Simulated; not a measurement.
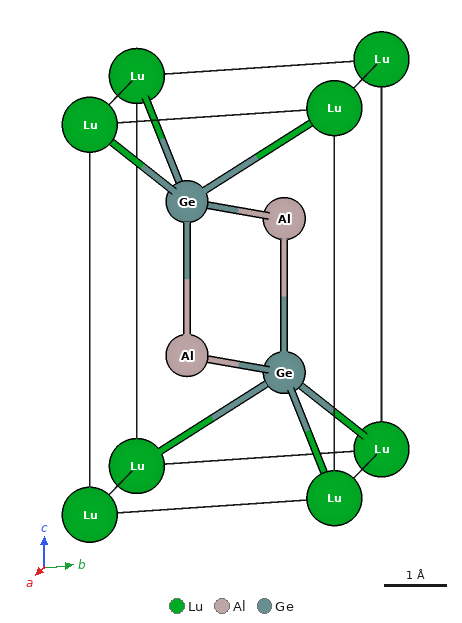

View slightly off an axis, drawn as a ball-and-stick model. The conventional unit cell is outlined; an atom on or near a face, edge or corner is repeated at each equivalent position. Cell: a = 4.22 Å, b = 4.22 Å, c = 6.47 Å, α = 90.00°, β = 90.00°, γ = 120.00°.

It derives from a structure as deposited in the Crystallography Open Database. Earlier steps of the study may have refined or changed the cell and positions. It was run through an electronic-structure code as a DFT input.

**State composition, symmetry and coordination.**

The structure is one of LuAl2Ge2. Space group P-3m1 (No. 164), lattice primitive hexagonal. The structure is of the kind named CaAl₂Si₂ type. Counting shared atoms by their share gives 1 Lu, 2 Al, 2 Ge, or 5 atoms. Lu is coordinated by six Ge in an octahedral arrangement at about 2.9 Å. The Al atoms are each bonded to four Ge in a distorted tetrahedral arrangement at about 2.5 Å. The neighbours of Ge are four Al and three Lu (about 2.5 Å to Al, 2.9 Å to Lu). The bonds build a three-dimensional framework.

Level of theory and settings: DFT r2SCAN, scalar-relativistic, plane waves, PAW, plane waves up to 500 eV, k-point mesh 8×8×6, Gaussian smearing of 0.05 eV, no spin polarisation.

**What is the band gap, if any?**

A metal: bands cross the Fermi level.

**What net charge does each kind of atom have (Bader)?**

Lu +1.60 e; Al +1.73 e; Ge -2.53 e.

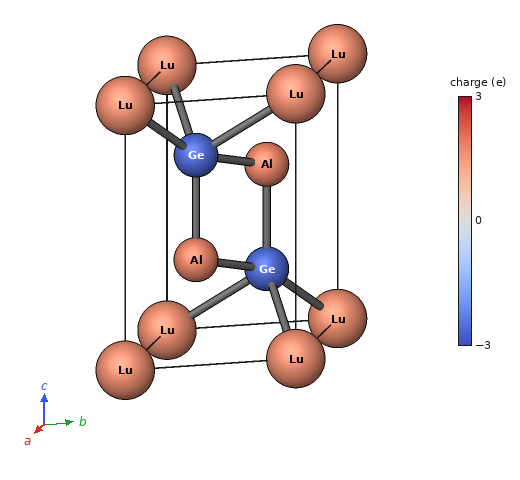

The atoms coloured by those charges. The run's cell of 5 atoms is drawn.

**Does the calculation find this structure at rest?**

Yes. All forces vanish to within 0.01 eV/Å. The pressure is 0.0 GPa, close to zero.

Run time: the r2SCAN single point behind this (5 atoms in its input) needed 31 s (wall time) on 4 threads of Intel Xeon Platinum 8488C (Sapphire Rapids), with a peak memory of 1 GiB. The command was `dft run input.yaml --threads 4 --pin off --max-ram 8192MiB --backend cpu --events-out ev --progress --plain --runs-dir out`. The host was shared, so the time is rough. The program was a development build.
